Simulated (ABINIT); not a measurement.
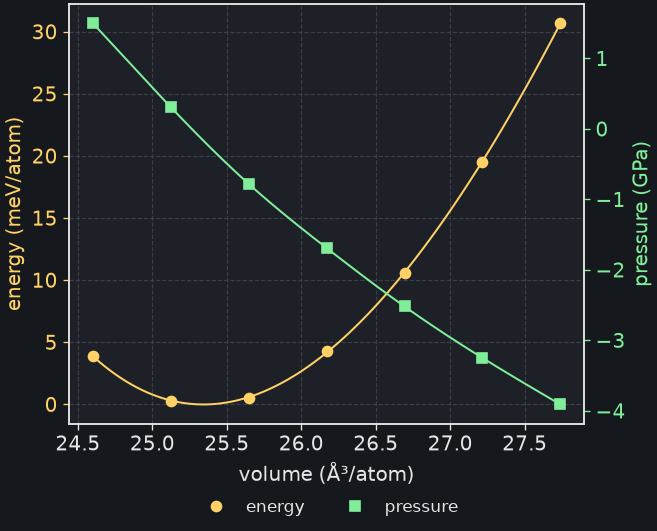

Plotted: energy and pressure against volume for MgSe, space group F-43m (No. 216).

Cell as given: a = 4.199 Å, b = 4.199 Å, c = 4.199 Å, α = 60.00°, β = 60.00°, γ = 60.00°; 2 atoms.

How it was computed, with ABINIT 10.8.3: plane-wave DFT, no spin polarisation; energies at scaled volumes of the given cell, shape and fractions fixed, counted from the fit's minimum, third-order Birch-Murnaghan fit. Level: LDA.

k mesh 8×8×8; occupations Fermi–Dirac; smearing width 0.05 eV; potentials JTH PAW LDA v2.0; wave cutoff 517 eV; program settings ecut fine grid 1034.03 eV.

Tabulate the plotted points.

```csv
volume (Å³/atom),energy (meV/atom),pressure (GPa)
24.60,3.90,1.50
25.12,0.30,0.31
25.65,0.55,-0.78
26.17,4.26,-1.69
26.69,10.61,-2.52
27.22,19.52,-3.25
27.74,30.69,-3.91
```

Limits of the calculation: pressures at fixed basis lie under the slope of the energies.

Run time: the LDA equation of state behind this (2 atoms in its input) took 78 s on one thread of Arm Neoverse V1. Launch command: `abinit run.abi > log 2>&1`. The host was shared with other jobs, which can slow a run.
